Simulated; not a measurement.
System: CdAg, space group Pm-3m (No. 221).

Starting cell:
```cif
data_structure
_symmetry_space_group_name_H-M 'P 1'
_symmetry_Int_Tables_number 1
_cell_length_a 3.3300
_cell_length_b 3.3300
_cell_length_c 3.3300
_cell_angle_alpha 90.000
_cell_angle_beta 90.000
_cell_angle_gamma 90.000
_cell_volume 36.93
loop_
_atom_site_label
_atom_site_type_symbol
_atom_site_fract_x
_atom_site_fract_y
_atom_site_fract_z
_atom_site_occupancy
Cd1 Cd 0.50000 0.50000 0.50000 1
Ag1 Ag 0.00000 0.00000 0.00000 1
```

One of the inputs:
```
crystal:
  lattice:
    - [3.33, 0.0, 0.0]
    - [0.0, 3.33, 0.0]
    - [0.0, 0.0, 3.33]
  atoms:
    - { symbol: Cd, position: [0.5, 0.5, 0.5] }
    - { symbol: Ag, position: [0.0, 0.0, 0.0] }
kpoints:
  mp_grid: { grid: [10, 10, 10] }
  band_path:
    path:
      - [0.0, 0.0, 0.0]
      - [0.0, 0.5, 0.0]
      - [0.5, 0.5, 0.0]
      - [0.0, 0.0, 0.0]
      - [0.5, 0.5, 0.5]
      - [0.0, 0.5, 0.0]
      - [0.5, 0.5, 0.5]
      - [0.5, 0.5, 0.0]
    npoints: 8
scf:
  occupations: { method: fermi_dirac, width: 0.03 }
hamiltonian:
  xc: pbe
  pseudopotentials: { kind: all_electron, lapw: { basis_error: 0.00025 } }
output:
  forces: true
  stress: true
  eigenvalues: true
  populations: true
  dos: { projected: true, de: 0.2, e_range: [-14, 8] }
```

Calculation: periodic Kohn-Sham DFT of a crystal at fixed atoms, scaled to the stated factor times the given cell; pressure positive in compression, energy less spherical unpolarised free atoms. Level: PBE.

- method: all-electron LAPW
- relativity: scalar
- k mesh: 10×10×10
- occupations: Fermi–Dirac
- smearing width: 0.03 eV
- basis error target: 0.25 (meV/atom)
- nucleus: Gaussian

V(given) is 18.46 Å³/atom.

Describe the result: the energy less free atoms against V/V(given). The V/V(given) takes the values 0.941, 0.970, 1.000, 1.030, 1.060.

The energy less free atoms falls from −1.7274 eV/atom at V/V(given) 0.941 to −1.7906 eV/atom at 1.060. The volume at zero pressure from a fit of the pressures is 19.4 Å³/atom. The bulk modulus from that fit is 73.8 GPa.

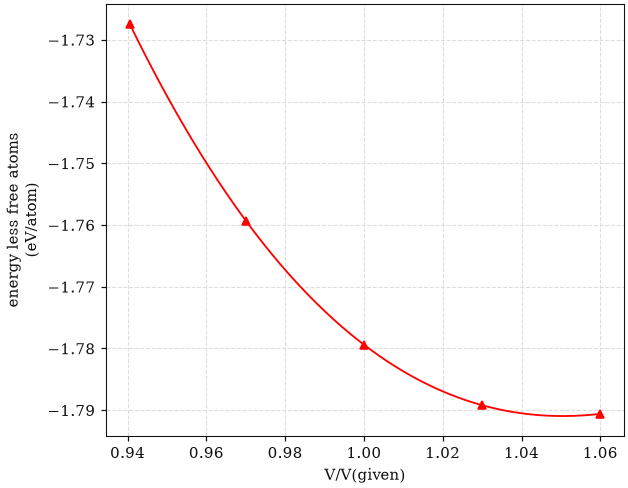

Time and hardware: 5 timed runs behind this (inputs of 2 atoms) took 20 to 31 s of wall time each (median 24 s), on one thread (processor not recorded). The program was a development build.
